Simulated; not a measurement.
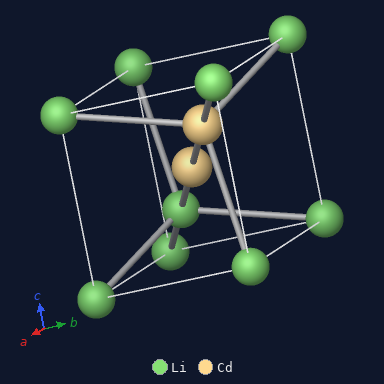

System: LiCd, space group Fd-3m (No. 227). The picture shows the cell.

The given structure:
```yaml
crystal:
  lattice:
    - [0.00000, 3.33575, 3.33575]
    - [3.33575, 0.00000, 3.33575]
    - [3.33575, 3.33575, 0.00000]
  atoms:
    - { symbol: Li, position: [0.25000, 0.25000, 0.25000] }
    - { symbol: Li, position: [0.00000, 0.00000, 0.00000] }
    - { symbol: Cd, position: [0.75000, 0.75000, 0.75000] }
    - { symbol: Cd, position: [0.50000, 0.50000, 0.50000] }
```

How it was computed, with an electronic-structure code: all atoms of one element of a crystal moved along a line, all else fixed, by plane-wave density functional theory with PAW datasets, free energies less that of the undisturbed cell; scalar-relativistic. Level: r2SCAN, no spin polarisation.

```
       setting                                         value
   wave cutoff                                        500 eV
        k mesh                                      12×12×12
   occupations                                      Gaussian
smearing width                                       0.15 eV
       k shift                        (0, 0, 0) (mesh steps)
         start                                       relaxed
 moved element                                            Cd
     direction  (0.7071, -0.7071, 0) (Cartesian unit vector)
```

Describe the result: the energy change against displacement. The displacement takes the values −0.300, −0.150, 0.000, 0.225 Å.

The energy rises on both sides of the starting structure, which is therefore the lowest of these points. The energy change is 0.1108 eV/cell at displacement −0.300 Å and 0.0615 eV/cell at 0.225 Å; the lowest computed point is at displacement 0.000 Å (0.0000 eV/cell), and no other minimum shows.

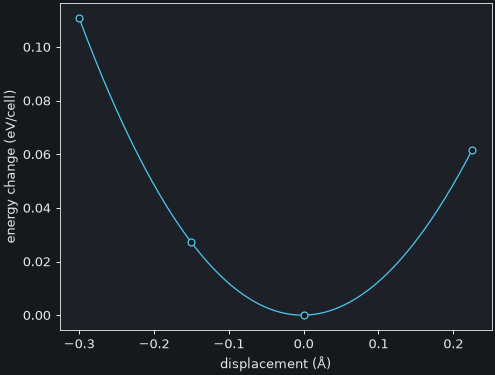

Run times: 4 of the runs behind this (r2SCAN single point; inputs of 4 atoms) needed 14 to 91 s of wall time each, on one thread of Arm Neoverse V2. Launch command: `dft run input.yaml --threads 1 --pin off --max-ram 2560MiB --backend cpu --events-out ev --progress --plain --runs-dir out`. The hosts were shared with other jobs. The program was a development build.
